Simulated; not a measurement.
System: GaP, space group F-43m (No. 216).

The cell holds 2 atoms.

Method: volume and cell lengths of one structure relaxed by several density functionals; plane waves with PAW datasets, Γ-centred k mesh. All runs: no spin polarisation.

| setting | value |
| --- | --- |
| occupations | Gaussian |
| smearing width | 0.02 eV |

The space group named is that of the starting cell.

Predict the volume by functional. The cases: LDA; PBE; PBE+D3(BJ).

LDA gives 19.59 Å³/atom, PBE+D3(BJ) 20.18 Å³/atom and PBE 20.85 Å³/atom. The gap on the k mesh, in eV, is 1.431 for LDA, 1.583 for PBE and 1.637 for PBE+D3(BJ).

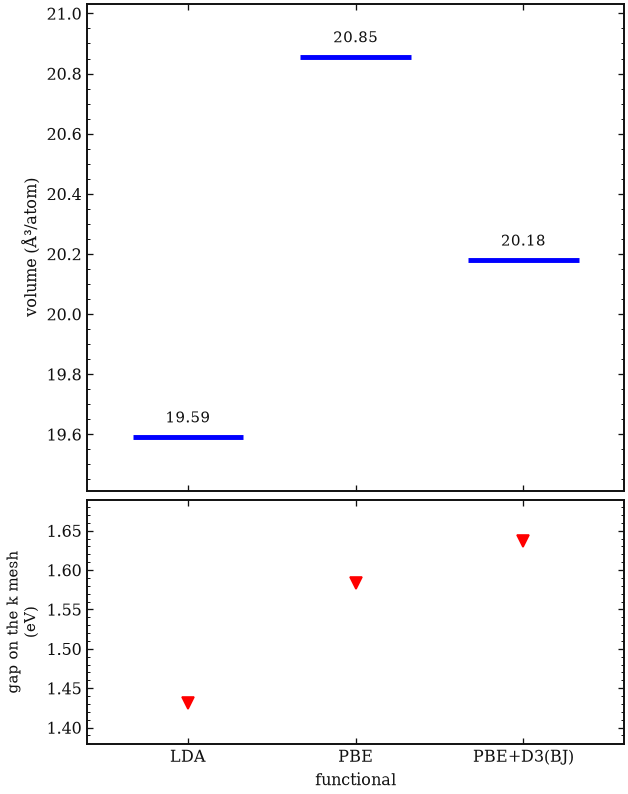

Time and hardware: 3 of the runs behind this (inputs of 2 atoms) took 6.5 to 10 s of wall time each, on one thread of Arm Neoverse V1 or Arm Neoverse V2. The hosts were shared with other jobs. The program was a development build.
